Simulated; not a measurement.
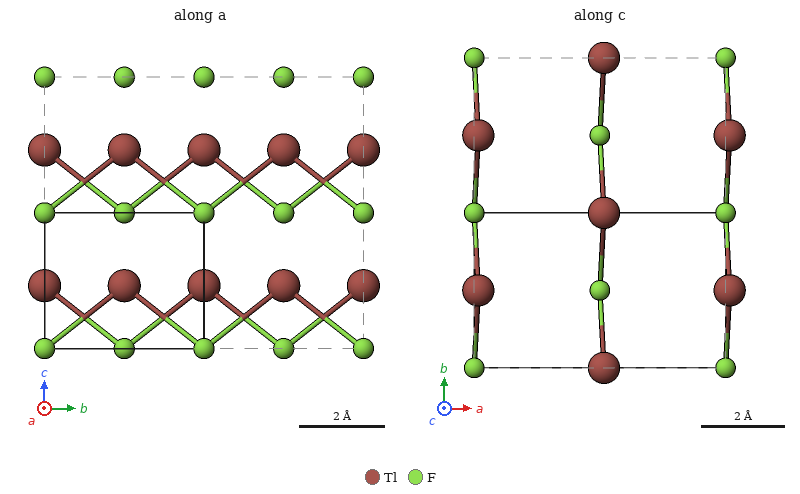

A ball-and-stick rendering, viewed along the a axis and along the c axis. The drawing covers 1×2×2 cells, and the solid lines enclose one conventional unit cell.

TlF, space group Cm (No. 8), a = 7.18 Å, b = 3.77 Å, c = 3.77 Å, α = 90.00°, β = 121.66°, γ = 90.00°.

The calculation: DFT PBE+D3(BJ), scalar-relativistic, plane waves, PAW, with E_cut = 420 eV, k-points about 0.24 Å⁻¹ apart, Gaussian smearing of 0.05 eV, no spin polarisation.

> What does the calculation say: metal or gapped?

A semiconductor at this level, with a gap of 2.00 eV on the k-mesh (the true edges may lie between mesh points, so the gap can be somewhat smaller).

> Under what pressure is the structure?

The computed pressure is 2.8 GPa (compressed: it would expand). The stress isn't hydrostatic: its largest component is 4.8 GPa in size.

The initial geometry was a structure as deposited in the Crystallography Open Database. The cell was then strained or its atoms displaced on purpose. It went into a calculation with the program.

The PBE+D3(BJ) single point behind this (2 atoms in its input) took 22 s on one thread (processor not recorded). The command was `dft run input.yaml --threads 1 --pin off --max-ram 1228MiB --backend cpu --events-out ev --progress --plain --runs-dir out`. The program was a development build.
